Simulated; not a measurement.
Al$_{3}$Cu: several calculations on one system

**1. Vibrations**

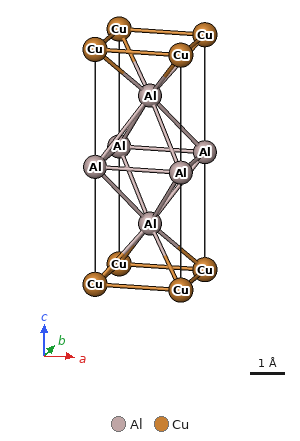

Normal modes of crystalline Al₃Cu relaxed at 25 GPa, space group P4/mmm (No. 123), at the zone centre. Style: ball-and-stick. Shown: the cell of the calculation, slightly off an axis.

Computed with DFT PBEsol, scalar-relativistic, plane waves, PAW. Set-up: plane-wave cutoff 420 eV; k-point mesh 16 × 16 × 6; occupations fermi dirac; smearing width 0.15 eV; target pressure 25 GPa; no spin polarisation.

The frequencies depend somewhat on the k-mesh and the smearing.

Question: Give the spectrum at this point.

Answer: The calculation's cell holds 4 atoms, so there are 9 optical modes, in 6 levels. The optical modes span 2E_u + E_g + 2A₂u + A₁g. No level is unstable.

```csv
level,symmetry,frequency (cm⁻¹),activity
1,E_u,163,infrared-active
2,E_g,229,Raman-active
3,A₂u,262,infrared-active
4,E_u,284,infrared-active
5,A₁g,330,Raman-active
6,A₂u,406,infrared-active
```

The crystal is a metal, so free carriers screen the infrared response.

The displacement patterns (one member of each degenerate set):

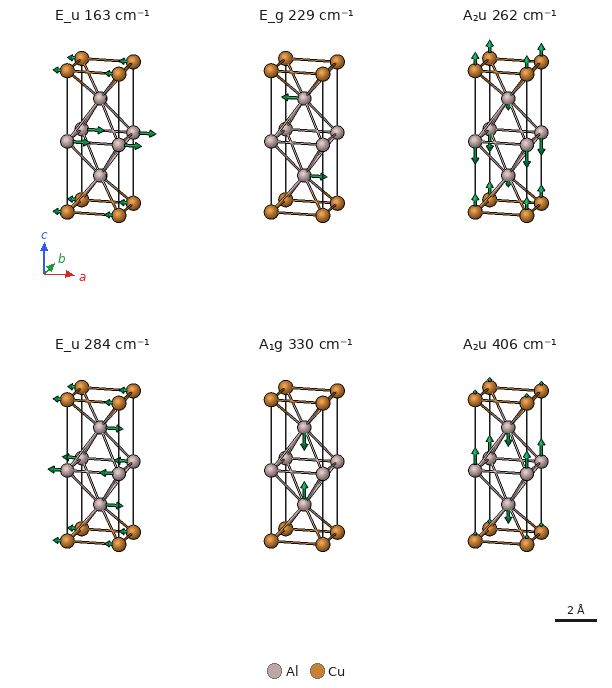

**2. One mode**

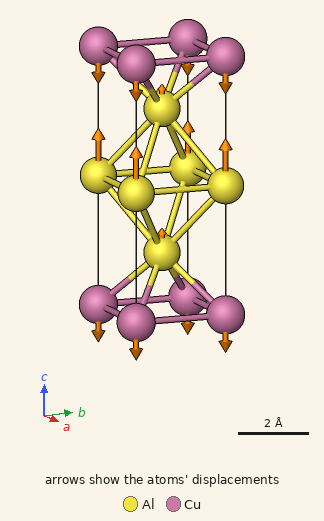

One vibrational mode of a crystal of Al3Cu at the zone centre. The orange arrows are the displacements of the atoms (eigenvector over the root of the mass), of arbitrary overall length and sign. The picture is a ball-and-stick view of the cell of the calculation, seen slightly off an axis.

All numbers below come from DFT PBEsol, scalar-relativistic, plane waves, PAW. Set-up: plane-wave cutoff 420 eV; k-point mesh 16 × 16 × 6; occupations fermi dirac; smearing width 0.15 eV; no spin polarisation.

The frequencies depend somewhat on the k-mesh and the smearing.

> Describe the mode and give its frequency.

This is the A₂u mode at 5.90 THz, optical level 3 of 6, counted from below, infrared-active by symmetry. The Al (1b) and Al (2h) sublattices move against the Cu sublattice, along c; the kinetic energy is shared as Al 52 %, Cu 48 %. The crystal is a metal, so free carriers screen the infrared response.

**3. Softest mode**

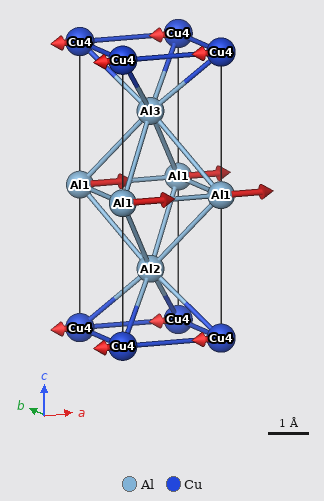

The lowest optical mode of crystalline Al3Cu relaxed at 8 GPa, space group P4/mmm (No. 123), at the zone centre. The red arrows give the relative displacements of the atoms. Style: ball-and-stick. Shown: the cell of the calculation, slightly off an axis.

The calculation used DFT PBEsol, scalar-relativistic, plane waves, PAW. Set-up: plane-wave cutoff 420 eV; k-point mesh 16 × 16 × 6; occupations fermi dirac; smearing width 0.15 eV; target pressure 8 GPa; no spin polarisation.

The frequencies depend somewhat on the k-mesh and the smearing.

Is the structure stable against all modes at this point?

Answer. Yes: this softest mode has a real frequency, and so have all others here. That speaks for this wave vector alone: the rest of the zone wasn't checked in this run. This is the E_u mode (doubly degenerate; one member of the set is drawn) at 125 cm⁻¹, the lowest optical level, infrared-active by symmetry. The Al (2h) atoms hardly move; the Al (1b) sublattice moves against the Cu sublattice, along a; the kinetic energy is shared as Al 68 %, Cu 32 %. The crystal is a metal, so free carriers screen the infrared response.

**4. Softest mode**

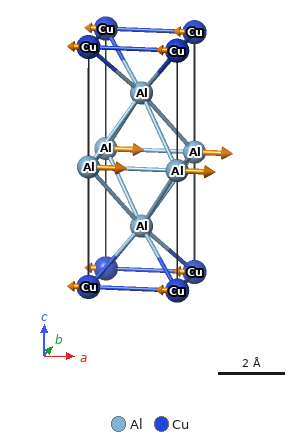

The lowest optical mode of a crystal of Al3Cu at 0.98 times its rest volume, space group P4/mmm (No. 123), at the zone centre. The orange arrows give the relative displacements of the atoms. The picture is a ball-and-stick view of the cell of the calculation, seen slightly off an axis.

Level of theory: DFT PBEsol, scalar-relativistic, plane waves, PAW. Set-up: plane-wave cutoff 420 eV; k-point mesh 16 × 16 × 6; occupations fermi dirac; smearing width 0.15 eV; no spin polarisation.

The frequencies depend somewhat on the k-mesh and the smearing.

**Is this crystal at a minimum with respect to the drawn distortion?**

Yes: this softest mode has a real frequency, and so have all others here. That speaks for this wave vector alone: the rest of the zone wasn't checked in this run. This is the E_u mode (doubly degenerate; one member of the set is drawn) at 106 cm⁻¹, the lowest optical level, infrared-active by symmetry. The Al (2h) atoms hardly move; the Al (1b) sublattice moves against the Cu sublattice, along a; the kinetic energy is shared as Al 71 %, Cu 29 %. The crystal is a metal, so free carriers screen the infrared response.

Cost: 4 timed runs behind this (PBEsol phonon) took 2.4 to 3.1 min of wall time each, on one thread of Arm Neoverse V2 or Intel Xeon Platinum 8488C (Sapphire Rapids). Launch command: `dft run input.yaml --threads 1 --pin off --max-ram 3072MiB --backend cpu --events-out ev --progress --plain --runs-dir out`. The hosts were shared with other jobs. The program was a development build.
